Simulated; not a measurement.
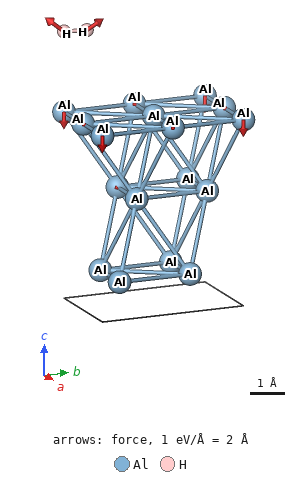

Starting geometry of a slab of composition Al₆H (cut from the Fm-3m phase) with the computed forces as red arrows. A ball-and-stick model of the cell of the calculation, outlined in the plane, without the vacuum, seen slightly off an axis.

Case: 1 H2 a cell, flat, over a top Al site. The slab is the (1 1 1) face of Al with H2 on it. 4 atoms are held fixed.

All numbers below come from DFT PBE+D3(BJ), scalar-relativistic, plane waves, PAW. Set-up: plane-wave cutoff 420 eV; k-point mesh 4 × 4 × 1; occupations gaussian; smearing width 0.1 eV; no spin polarisation; dipole correction; atoms relaxed in a fixed cell; force threshold 0.04 eV/Å; at most 100 steps.

What follows when this structure is relaxed?

Answer. It isn't relaxed: the largest force vector, on an H atom, is 0.40 eV/Å. The final displacements have little in common with the starting forces (cosine between the two patterns 0.30). The atom that moves furthest is an H atom (1.21 Å at 11° to the normal (+c side)). By element the largest moves are H 1.21 Å, Al 0.02 Å. The cell doesn't change. Near-neighbour distances that change, for instance: Al–Al 2.816 → 2.805 Å. After 12 accepted moves (16 points after the start) the energy has fallen by 0.133 eV per cell of the calculation. Largest force component: 0.31 eV/Å at the start, 0.032 eV/Å at the end. The line search rejected the trial steps at points 6, 10 of the run, counted from 0. 2 steps only repeated the SCF at the same geometry. The forces were under the threshold at step 5 (counted from 0), but the run went on from there.

Limits of the set-up: the periodic images lie only 5.6 Å apart, so the values are limited by the cell's size.

The PBE+D3(BJ) relaxation behind this (14 atoms in its input) took 3 min of wall time on 2 threads of Arm Neoverse V1, with a peak memory of 0.77 GiB. Launch command: `dft run input.yaml --threads 2 --pin off --max-ram 5120MiB --backend cpu --events-out ev --progress --plain --runs-dir out`. The host was shared, and the program was a development build.
